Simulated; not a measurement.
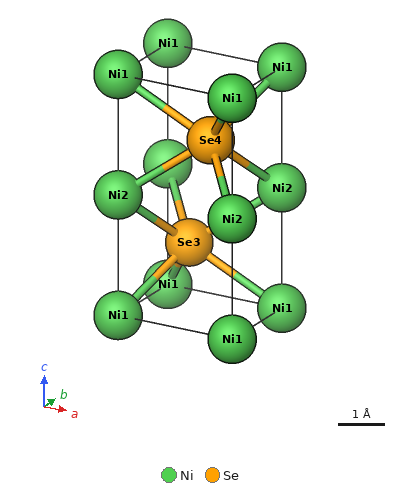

The input geometry (ball-and-stick view of the cell of the calculation, seen slightly off an axis; atoms are numbered from 1 in the order of the input).

NiSe: single-point calculation

- system: NiSe (P6₃/mmc, 4 atoms in the cell)
- method: DFT, LDA, PAW with the program's default frozen-core files, scalar-relativistic, spin-polarised

The structure derives from an entry of the Crystallography Open Database. It belongs to a series of runs on one base structure; here: parallel moments, PAW files. Figures and captions count atoms from 1; the log counts them from 0 in places.

Input
```yaml
crystal:
  lattice:
    - [3.6613, 0.0, 0.0]
    - [-1.83065, 3.1707788109, 0.0]
    - [0.0, 0.0, 5.3562]
  atoms:
    - { symbol: Ni, position: [0.0, 0.0, 0.0], spin: 1.5 }
    - { symbol: Ni, position: [0.0, 0.0, 0.5], spin: 1.5 }
    - { symbol: Se, position: [0.3333333333, 0.6666666667, 0.25] }
    - { symbol: Se, position: [0.6666666667, 0.3333333333, 0.75] }
magnetization:
  spin_polarized: true
kpoints:
  mp_grid: { grid: [9, 9, 6] }
scf:
  occupations: { method: fermi_dirac, width: 0.05 }
  lower_state_search: "off"
hamiltonian:
  xc: lda
  pseudopotentials: { kind: paw }
output:
  forces: true
  stress: true
  eigenvalues: true
  populations: true
  write_density: true
  write_potential: true
  elf: true
  volumetric_format: npy
```

Command:
```bash
dft run input.yaml --threads 2 --pin off --max-ram 6144MiB --backend cpu --events-out ev --progress --plain --runs-dir out
```

Log
```
Engine: dft, aarch64-unknown-linux-gnu
Pseudopotentials: kind: paw
Pseudopotential: Ni, paw, valence charge 18, recommended cutoff 420 eV (normal), Ni.paw
Pseudopotential: Se, paw, valence charge 16, recommended cutoff 420 eV (normal), Se.paw
Functional definition: SPW92
  exchange = slater_x
  correlation = pw_c
Crystal: 4 atoms, lattice volume = 62.181 Å³
Basis set: ecut = 420 eV, 1193 PW (Γ)
Bands: 43, of which v1, the nominal top of the filled ones, is band 34 counted from 1 (33 counted from 0)
Symmetry: 24 space group operations
Space group: P63/mmc (ITA 194), of the structure as read, at distance tolerance 4.0e-5 Å
Magnetic group: BNS 194.263 (UNI 1493), of the structure as read, at distance tolerance 4.0e-5 Å
k-points: 48 of 486
Non-local potential: Ni, projectors of the file, l = 0: 3, l = 1: 2, l = 2: 3, l = 3: 1
Non-local potential: Se, projectors of the file, l = 0: 2, l = 1: 2, l = 2: 3, l = 3: 1
PAW form: soft (Blöchl's): semilocal exchange-correlation on the pseudo side does not see the compensation charge
PAW frozen core: Ni, regenerated for the run's functional, and the local potential with it (the file was generated under x = pbe(κ = 0.804, μ = 0.2195149727645171), c = pbe(β = 0.06672455060314922))
PAW frozen core: Se, regenerated for the run's functional, and the local potential with it (the file was generated under x = pbe(κ = 0.804, μ = 0.2195149727645171), c = pbe(β = 0.06672455060314922))
PAW one-centre angular grid: Ni, 590 points (default); XC on 64 Gauss nodes
PAW one-centre angular grid: Se, 590 points (default); XC on 64 Gauss nodes
Initial density: superposition of atomic densities (chi_scale 0.1, normalization cell)
Starting moments: Σ|m| = 3 μB on 2 of 4 sites
Initial wavefunctions: pseudopotential atomic-orbital guess
Functional: x = slater, c = lda
SCF iter   1: F=—  HF=-22315.726893 eV  |F-HF|=—  |Δ(HF+E_count)|=         —  Δρ=1.77e-1 (↑2.71e-2 ↓1.77e-1)  dr2=1.51e1  dr2_m=5.20e0  M=0.534 μB ∫|m|=0.616 μB  β_m=0.30  ethr=3.10e-3  ⟨swp⟩=5.6  Hψ=14122  notcnv=0
preconditioner: auto → Kerker (q_TF=auto, 2.769 Å⁻¹)  [metal: Δε(μ)=0.020 eV  Ē_g=10.626 eV  σ=0.050 eV  W_gap=0.10  n_scr=22 (ndim 8)  ℏωp=26.6 eV  f_vac=0.000  D(μ)=1.94/eV (n_scr^D=22)]
spin=Collinear: Kerker preconditioning applied to the charge; magnetization (m = ρ↑ − ρ↓) channel mixes plain (no charge-response kernel on spin).
SCF iter   2: F=—  HF=-22314.480509 eV  |F-HF|=—  |Δ(HF+E_count)|=    1.25e0  Δρ=7.11e-2 (↑7.11e-2 ↓4.75e-2)  dr2=5.69e-1  dr2_m=1.79e0  M=0.818 μB ∫|m|=0.867 μB  β_m=0.30  ethr=3.10e-3  ⟨swp⟩=3.0  Hψ=9203  notcnv=0  defer=215
SCF iter   3: F=—  HF=-22314.358233 eV  |F-HF|=—  |Δ(HF+E_count)|=   1.22e-1  Δρ=6.16e-2 (↑3.99e-2 ↓6.16e-2)  dr2=9.68e-1  dr2_m=1.38e0  M=0.598 μB ∫|m|=0.648 μB  β_m=0.30  ethr=8.37e-4  ⟨swp⟩=2.5  Hψ=7733  notcnv=0  defer=211
SCF iter   4: F=—  HF=-22314.236645 eV  |F-HF|=—  |Δ(HF+E_count)|=   1.22e-1  Δρ=5.04e-2 (↑5.04e-2 ↓1.26e-2)  dr2=8.91e-1  dr2_m=5.11e-1  M=0.734 μB ∫|m|=0.762 μB  β_m=0.30  ethr=8.37e-4  ⟨swp⟩=3.0  Hψ=6571  notcnv=0  defer=211
SCF iter   5: F=—  HF=-22314.214134 eV  |F-HF|=—  |Δ(HF+E_count)|=   2.25e-2  Δρ=3.39e-2 (↑3.39e-2 ↓2.33e-2)  dr2=7.26e-2  dr2_m=4.61e-1  M=0.565 μB ∫|m|=0.595 μB  β_m=0.30  ethr=8.37e-4  ⟨swp⟩=2.0  Hψ=5491  notcnv=0  defer=210
SCF iter   6: F=—  HF=-22314.240554 eV  |F-HF|=—  |Δ(HF+E_count)|=   2.64e-2  Δρ=2.58e-2 (↑2.58e-2 ↓2.18e-2)  dr2=1.55e-2  dr2_m=3.22e-1  M=0.486 μB ∫|m|=0.513 μB  β_m=0.30  ethr=1.07e-4  ⟨swp⟩=2.6  Hψ=6900  notcnv=0  defer=210
Mixer restart at iter 6: flushing history
spin-set hold released at iteration 6 (site moments contracting): the magnetisation degrees of freedom join the quasi-Newton model from the next iteration; the mixer history was flushed
SCF iter   7: F=—  HF=-22314.257825 eV  |F-HF|=—  |Δ(HF+E_count)|=   1.73e-2  Δρ=2.12e-2 (↑1.93e-2 ↓2.12e-2)  dr2=1.81e-3  dr2_m=2.33e-1  M=0.414 μB ∫|m|=0.437 μB  β_m=0.50  ethr=2.27e-5  ⟨swp⟩=1.5  Hψ=4632  notcnv=0  defer=210
SCF iter   8: F=—  HF=-22314.348313 eV  |F-HF|=—  |Δ(HF+E_count)|=   9.05e-2  Δρ=2.16e-2 (↑2.16e-2 ↓8.22e-3)  dr2=3.54e-1  dr2_m=2.73e-2  M=0.219 μB ∫|m|=0.225 μB  β_m=0.46  ethr=2.66e-6  ⟨swp⟩=3.4  Hψ=10343  notcnv=0  defer=210
SCF iter   9: F=—  HF=-22314.305455 eV  |F-HF|=—  |Δ(HF+E_count)|=   4.29e-2  Δρ=2.40e-3 (↑1.81e-3 ↓2.40e-3)  dr2=5.71e-3  dr2_m=1.28e-3  M=0.046 μB ∫|m|=0.049 μB  β_m=0.59  ethr=2.66e-6  ⟨swp⟩=3.0  Hψ=9700  notcnv=0  defer=208
SCF iter  10: F=—  HF=-22314.305311 eV  |F-HF|=—  |Δ(HF+E_count)|=   1.44e-4  Δρ=9.42e-4 (↑7.66e-4 ↓9.42e-4)  dr2=3.83e-4  dr2_m=3.47e-4  M=0.027 μB ∫|m|=0.028 μB  β_m=0.80  ethr=2.66e-6  ⟨swp⟩=2.0  Hψ=4910  notcnv=0  defer=208
SCF iter  11: F=—  HF=-22314.305746 eV  |F-HF|=—  |Δ(HF+E_count)|=   4.35e-4  Δρ=9.06e-4 (↑9.06e-4 ↓6.90e-4)  dr2=1.02e-3  dr2_m=1.42e-5  M=0.006 μB ∫|m|=0.006 μB  β_m=0.90  ethr=5.64e-7  ⟨swp⟩=2.0  Hψ=5373  notcnv=0  defer=208
SCF iter  12: F=—  HF=-22314.305674 eV  |F-HF|=—  |Δ(HF+E_count)|=   7.19e-5  Δρ=2.90e-4 (↑2.90e-4 ↓2.66e-4)  dr2=1.08e-4  dr2_m=4.57e-7  M=0.001 μB ∫|m|=0.001 μB  β_m=0.67  ethr=5.64e-7  ⟨swp⟩=2.1  Hψ=5457  notcnv=0  defer=208
SCF iter  13: F=—  HF=-22314.305655 eV  |F-HF|=—  |Δ(HF+E_count)|=   1.90e-5  Δρ=3.31e-5 (↑2.37e-5 ↓3.31e-5)  dr2=1.13e-7  dr2_m=4.31e-7  M=-0.000 μB ∫|m|=0.000 μB  β_m=0.78  ethr=1.59e-7  ⟨swp⟩=2.8  Hψ=6713  notcnv=0  defer=208
SCF iter  14: F=—  HF=-22314.305648 eV  |F-HF|=—  |Δ(HF+E_count)|=   7.43e-6  Δρ=6.23e-6 (↑6.23e-6 ↓5.03e-6)  dr2=7.19e-8  dr2_m=3.12e-9  M=0.000 μB ∫|m|=0.000 μB  β_m=0.89  ethr=1.47e-10  ⟨swp⟩=13.2  Hψ=30430  notcnv=0
iter 15 did not close the SCF: its close was put off for a magnetic moment that had not settled (scf_convergence_deferred on its scf_iter line)
SCF iter  15: F=-22314.305648 eV  HF=-22314.305648 eV  |F-HF|=3.16e-9  |Δ(HF+E_count)|=   3.33e-9  Δρ=1.35e-6 (↑1.27e-6 ↓1.35e-6)  dr2=4.75e-9  dr2_m=7.95e-11  M=0.000 μB ∫|m|=0.000 μB  β_m=0.95  ethr=1.06e-10  ⟨swp⟩=5.5  Hψ=22026  notcnv=0
SCF iter  16: F=-22314.305648 eV  HF=-22314.305648 eV  |F-HF|=5.82e-11  |Δ(HF+E_count)|=  6.33e-10  Δρ=2.74e-7 (↑2.52e-7 ↓2.74e-7)  dr2=2.01e-10  dr2_m=1.63e-12  M=-0.000 μB ∫|m|=0.000 μB  ethr=6.98e-12  ⟨swp⟩=4.8  Hψ=19580  notcnv=0
WARN: the starting moments were not kept: the SCF closed with an absolute magnetisation of 1.7e-6 μB, where they sum to 3 μB in size (2 sites). That is at most 0.1 of that sum. Measured as dr2_m measures the in/out step, that magnetisation stands 2.9e-12 eV from none, at or under the dr2_threshold of 1.0e-7 eV: it is no larger than a step whose dr2_m would equal this threshold. The system may hold no moment; this SCF shows only that its start led to no more than that. To try another start: raise the starting moments (crystal.atoms[].spin, magnetization.per_species, magnetization.initial_magnetization, or on a non-collinear deck that types none of these the spinor_matrix: blocks that start its atoms; where the total moment is fixed, keep their sum and leave initial_magnetization as it is; typed ones take the place of any that the run laid by itself, positive ones on a crystal's lanthanoids without a Hubbard term where scf.initial_density.shell_occupations: [] is typed) or, if the notice of its spin-set hold's release reads "site moments contracting" or "site moments show no strong build", lengthen the hold (scf.mixing.spin_hold: { on: { confirm: 4 } }). Each may lead to a state that holds a moment. A second SCF, from the converged charge density, with the starting moments and any scf.initial_density.shell_occupations laid on it anew, would have followed, and was not run: the deck does not ask for one (magnetization.retry_lost_moments is false, the default). To let it run, set magnetization.retry_lost_moments: true and run the deck again, where that key's refused combinations let it; where memory then withholds it, that run's warning says so.
SCF 1 converged in 16 iterations: F = -22314.305648 eV  dr2 = 2.01e-10
  greatest PAW one-centre occupation: 1.002 electrons in one spin orbital (limit 2), on the Ni atom at site 1 (counted from 0), in its partial waves of l = 1
```

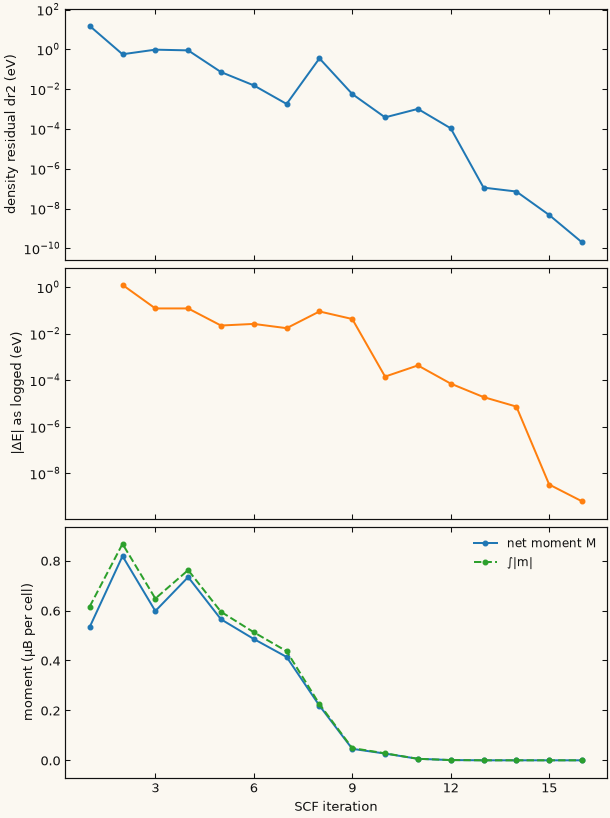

Convergence of the self-consistent field: density residual dr2, size of the energy change and magnetic moment against the SCF iteration. The residual falls unevenly and jumps up by a factor of two or more 2 times on the way down. The net moment goes from 0.5 to 0.0 μB per cell, and ∫|m| falls to zero.

```
SCF converged after 16 iterations
Magnetization: -0.0000 μB (34.0000 up, 34.0000 down)
Absolute magnetization: 0.0000 μB (∫|ρ↑−ρ↓|, with the PAW one-centre terms)
Spin contamination: 0.0000 ħ² per cell (⟨S²⟩ above its minimum at these occupations)
Per-site moments (μB) at R_I (Å): [(-6.790943284730419e-7, 1.0321923353905347), (-6.790943286679889e-7, 1.0321923353905347), (-9.338635087162046e-8, 1.0321923353905347), (-9.338635084322993e-8, 1.0321923353905347)]
Free energy (F): -22314.305648 eV
Harris-Foulkes:  -22314.305648 eV  (|F-HF|=5.82e-11)
Internal energy: -22314.280668 eV  (E = F + TS)
E sigma→0 (E₀):  -22314.293158 eV
Entropy (-TS):   -0.024980 eV (-6.245 meV/atom)
Fermi energy:    13.642633 eV
--- Per-component energies (eV) ---
  E_band       = -1344.274323
  E_kinetic    = 806.310693
  E_local      = -12163.079150  (includes V_loc(G=0)·N_el)
  E_nonlocal   = 116.318718
  E_hartree    = 5480.117228
  E_xc         = -375.039702
  E_vxc        = -414.315732  (∫ρ·V_xc dr)
  E_paw        = -6794.120107  (= ΣΔE_a)
  E_vpaw       = -649.742360  (= ΣTr[D̂ρ^β])
  E_aug_tail   = -0.000313  (compensation charges beyond the density's cutoff)
  E_ewald      = -9390.091001
  E_core_change = 5.302965  (= ΣΔE_core)
  E_smearing   = -0.024980  (= −TS)
  E_closure    = -0.000000  (closes the sum)
  Σ components = -22314.305648   (vs F -22314.305648, Δ=0.00e0)
--- Forces (eV/Å), atoms counted from 1 ---
  atom   1  Ni    -0.00000000    -0.00000000     0.00000000
  atom   2  Ni     0.00000000    -0.00000000     0.00000000
  atom   3  Se     0.00000000     0.00000000     0.00000000
  atom   4  Se     0.00000000    -0.00000000     0.00000000
  max |Σ_I F_I| component: 1.85e-17 eV/Å
--- Stress (GPa, compression-positive) ---
       -8.705142       0.000000      -0.000000
        0.000000      -8.705142      -0.000000
       -0.000000      -0.000000     -12.762330
  P = ⅓ Tr σ = -10.0575 GPa (-100.575 kbar)
--- Band table (eV; the first three rows and the last of 96) ---
  k-point 0 ↑: bands = ["-88.6288", "-88.6244", "-49.4945", "-49.4835", "-49.4835", "-49.4785", "-49.4785", "-49.4401", "-34.9941", "-34.9941", "-34.9935", "-34.9935", "-34.9933", "-34.9933", "-34.9915", "-34.9915", "-34.9901", "-34.9899", "-1.9244", "0.3161", "6.4832", "9.2383", "9.2383", "10.7954", "11.4309", "11.4309", "11.6367", "11.6367", "12.3983", "12.3983", "12.4253", "12.4253", "13.4516", "13.6706", "15.2065", "15.2065", "16.6493", "16.8275", "20.0997", "20.0997", "23.3843", "23.3843", "24.1055"]
  k-point 1 ↑: bands = ["-88.6285", "-88.6247", "-49.4909", "-49.4832", "-49.4832", "-49.4788", "-49.4788", "-49.4437", "-34.9940", "-34.9940", "-34.9936", "-34.9936", "-34.9932", "-34.9932", "-34.9916", "-34.9916", "-34.9901", "-34.9899", "-1.8182", "0.0854", "6.8900", "9.3269", "9.3269", "10.8198", "11.2034", "11.2034", "11.4812", "11.4812", "12.2139", "12.2139", "12.9703", "13.0152", "13.0152", "13.2271", "15.1223", "15.1223", "16.9302", "17.4415", "20.0939", "20.0939", "22.3563", "22.3563", "23.6733"]
  k-point 2 ↑: bands = ["-88.6277", "-88.6255", "-49.4823", "-49.4823", "-49.4810", "-49.4797", "-49.4797", "-49.4537", "-34.9939", "-34.9939", "-34.9936", "-34.9936", "-34.9929", "-34.9929", "-34.9920", "-34.9920", "-34.9901", "-34.9900", "-1.5086", "-0.4459", "7.9328", "9.5883", "9.5883", "10.5110", "10.5658", "10.5658", "11.6222", "11.6222", "12.0388", "12.0388", "12.0973", "12.7265", "13.7472", "13.7472", "14.8564", "14.8564", "17.5979", "18.2593", "20.1812", "20.1812", "21.2643", "21.2643", "22.5538"]
  k-point 47 ↓: bands = ["-88.6265", "-88.6265", "-49.4820", "-49.4820", "-49.4820", "-49.4820", "-49.4672", "-49.4672", "-34.9933", "-34.9933", "-34.9931", "-34.9931", "-34.9928", "-34.9928", "-34.9928", "-34.9928", "-34.9891", "-34.9891", "0.1318", "0.1318", "7.5608", "7.5608", "7.8483", "7.8483", "10.0681", "10.0681", "11.9236", "11.9236", "11.9364", "11.9364", "12.3194", "12.3194", "12.5521", "12.5521", "15.2241", "15.2241", "19.1980", "19.1980", "19.7716", "19.7716", "22.5723", "22.5723", "23.4682"]
--- Löwdin populations: 4 sites ---
  site symbol       q [e]    m [muB]
     0     Ni     17.4907    -0.0000
     1     Ni     17.4907    -0.0000
     2     Se     16.3022    -0.0000
     3     Se     16.3022    -0.0000
  spilling = 0.006091 (of n_electrons = 68.000000)
```

File populations.tsv
```
# site	symbol	l	j	q_up	q_dn
# orbitals = lowdin
# n_electrons = 68.000000
# spilling = 0.006091
0	Ni	0_3S	-	0.998723	0.998723
0	Ni	0_4S	-	0.294882	0.294882
0	Ni	1_3P	-	2.999282	2.999282
0	Ni	2_3D	-	4.452457	4.452458
1	Ni	0_3S	-	0.998723	0.998723
1	Ni	0_4S	-	0.294882	0.294882
1	Ni	1_3P	-	2.999282	2.999282
1	Ni	2_3D	-	4.452457	4.452458
2	Se	0_4S	-	0.942439	0.942440
2	Se	1_4P	-	2.208735	2.208735
2	Se	2_3D	-	4.999941	4.999941
3	Se	0_4S	-	0.942439	0.942440
3	Se	1_4P	-	2.208735	2.208735
3	Se	2_3D	-	4.999941	4.999941
```

File v_z.tsv
```
# z_ang	v_es[eV]	v_tot_up[eV]	v_tot_dn[eV]
# format = dft-planar-average/11
# xc	lda
# density_cutoff_ev	1680
# datasets	Ni=:simpson_from_first_knot:soft:shift=-2658411	Se=:simpson_from_first_knot:soft:shift=-2261459
# lattice	3.661300000	0.000000000	0.000000000
# lattice	-1.830650000	3.170778811	0.000000000
# lattice	0.000000000	0.000000000	5.356200000
# sites	4
# site	28	0.000000000	0.000000000	0.000000000
# site	28	0.000000000	0.000000000	2.678100000
# site	34	-0.000000000	2.113852541	1.339050000
# site	34	1.830650000	1.056926270	4.017150000
0.000000	5.082602e0	-6.548667e0	-6.548667e0
0.148783	5.385983e0	-6.206700e0	-6.206700e0
0.297567	6.197663e0	-5.303386e0	-5.303386e0
0.446350	7.089625e0	-4.312134e0	-4.312134e0
0.595133	7.834139e0	-3.490981e0	-3.490981e0
0.743917	8.590719e0	-2.716302e0	-2.716302e0
0.892700	9.198151e0	-2.192944e0	-2.192944e0
1.041483	9.477585e0	-2.084395e0	-2.084396e0
1.190267	9.604497e0	-2.125534e0	-2.125535e0
1.339050	9.652058e0	-2.146915e0	-2.146916e0
1.487833	9.604497e0	-2.125534e0	-2.125535e0
1.636617	9.477585e0	-2.084395e0	-2.084396e0
1.785400	9.198151e0	-2.192944e0	-2.192944e0
1.934183	8.590719e0	-2.716302e0	-2.716302e0
2.082967	7.834139e0	-3.490981e0	-3.490981e0
2.231750	7.089625e0	-4.312134e0	-4.312134e0
2.380533	6.197663e0	-5.303386e0	-5.303386e0
2.529317	5.385983e0	-6.206700e0	-6.206700e0
2.678100	5.082602e0	-6.548667e0	-6.548667e0
2.826883	5.385983e0	-6.206700e0	-6.206700e0
2.975667	6.197663e0	-5.303386e0	-5.303386e0
3.124450	7.089625e0	-4.312134e0	-4.312134e0
3.273233	7.834139e0	-3.490981e0	-3.490981e0
3.422017	8.590719e0	-2.716302e0	-2.716302e0
3.570800	9.198151e0	-2.192944e0	-2.192944e0
3.719583	9.477585e0	-2.084395e0	-2.084396e0
3.868367	9.604497e0	-2.125534e0	-2.125535e0
4.017150	9.652058e0	-2.146915e0	-2.146916e0
4.165933	9.604497e0	-2.125534e0	-2.125535e0
4.314717	9.477585e0	-2.084395e0	-2.084396e0
4.463500	9.198151e0	-2.192944e0	-2.192944e0
4.612283	8.590719e0	-2.716302e0	-2.716302e0
4.761067	7.834139e0	-3.490981e0	-3.490981e0
4.909850	7.089625e0	-4.312134e0	-4.312134e0
5.058633	6.197663e0	-5.303386e0	-5.303386e0
5.207417	5.385983e0	-6.206700e0	-6.206700e0
```

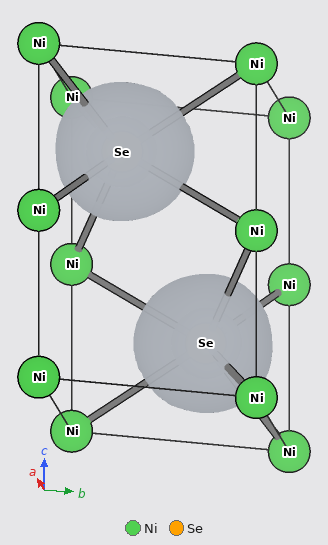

Isosurface of the electron localisation function at 0.65 (grey), seen at an oblique angle. Only the valence region is drawn (cores and ρ < 0.01 e/Å³ removed). Sticks mark near contacts. The outline is the cell set on symmetry axes. Profiles from the grid: Ni–Se (2.50 Å): the ELF is about 0.45 at the midpoint; a polar contact without a shared pair, in a metal. In a PAW calculation such maps are meaningful between the atoms, not at the nuclei.

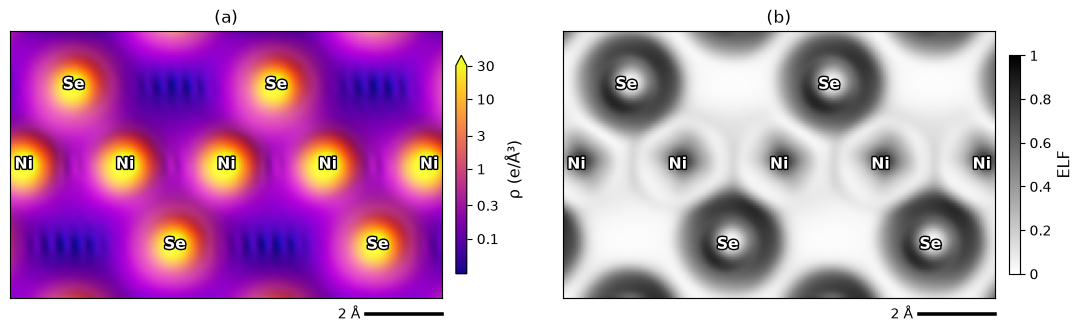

(a) valence charge density (pseudo); (b) electron localisation function on the (110) plane of the conventional cell. The plane passes through Ni and Se nuclei. Ni–Se (2.50 Å): ρ at the midpoint is about 0.41 e/Å³; the ELF is about 0.45 at the midpoint (no shared pair; the contact is polar). Away from the nuclei the density in this plane falls to 0.03 e/Å³ at its lowest. The strong features right at Ni lie inside the PAW spheres (semicore, d or f shells) and say nothing about bonding.

Summary

| quantity | value |
| --- | --- |
| outcome | converged |
| space group (tolerance 0.01 Å) | P6₃/mmc (194) |
| electrons treated | 68 |
| free energy | −22314.3056 eV |
| Fermi energy | 13.643 eV |
| net moment of the cell | 0.00 μB |
| integrated absolute moment | 0.00 μB |
| pressure | −10.06 GPa |
| largest force (length of the vector) | under 0.001 eV/Å |
| hardware | 2 threads of Arm Neoverse N1, 24 GiB of memory available, shared host |
| wall time | 26 s (CPU time 50 s) |
| peak memory | 0.46 GiB |

The program warns: some starting moments were not kept. The cell is under a tension of 10.1 GPa at this level, so it is not at its equilibrium volume.
